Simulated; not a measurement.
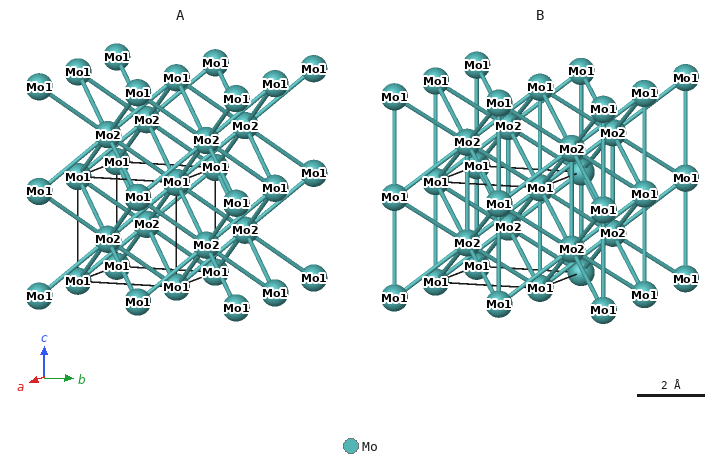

Two geometries of a crystal of Mo (set up in Im-3m): one is the relaxed structure, the other was perturbed away from it. The picture is a ball-and-stick view of the cell of the calculation, repeated 2 × 2 × 2 with one cell outlined, seen slightly off an axis.

All numbers below come from an electronic-structure code, DFT PBE, scalar-relativistic, plane waves, PAW. (plane-wave cutoff 420 eV; k-point mesh 16 × 16 × 16; occupations gaussian; smearing width 0.1 eV; no spin polarisation)

Q: Which is the distorted one, and what does the distortion cost?

A: Structure B is the perturbed one. Biaxial strain in the a–b plane, +6.0 %, is applied. The c axis and the atoms are relaxed. It costs 155 meV per atom. The pressure goes from 0.0 to −15.7 GPa. The principal stresses (compression positive) are 0.0 GPa along c and −23.5 GPa across it. The drawn cell changes as follows: a = b 3.161 → 3.350 Å (+6.0 %), c 3.161 → 3.037 Å (−3.9 %); the volume changes by +7.9 %. No atom moves by more than 0.005 Å relative to the cell. Some distances before and after: Mo–Mo 3.161 → 3.037 Å, Mo–Mo 2.737 → 2.814 Å. The space group (tolerance 0.01 Å) goes from Im-3m (No. 229) to I4/mmm (No. 139).

Wall times with 2 atoms in the input, where recorded: PBE single point, 4.3 s on one thread of Arm Neoverse V2; PBE cell relaxation, 58 s on one thread of Intel Xeon Platinum 8259CL (Skylake/Cascade Lake). Each time covers all that its run computed. The hosts were shared, and the program was a development build.
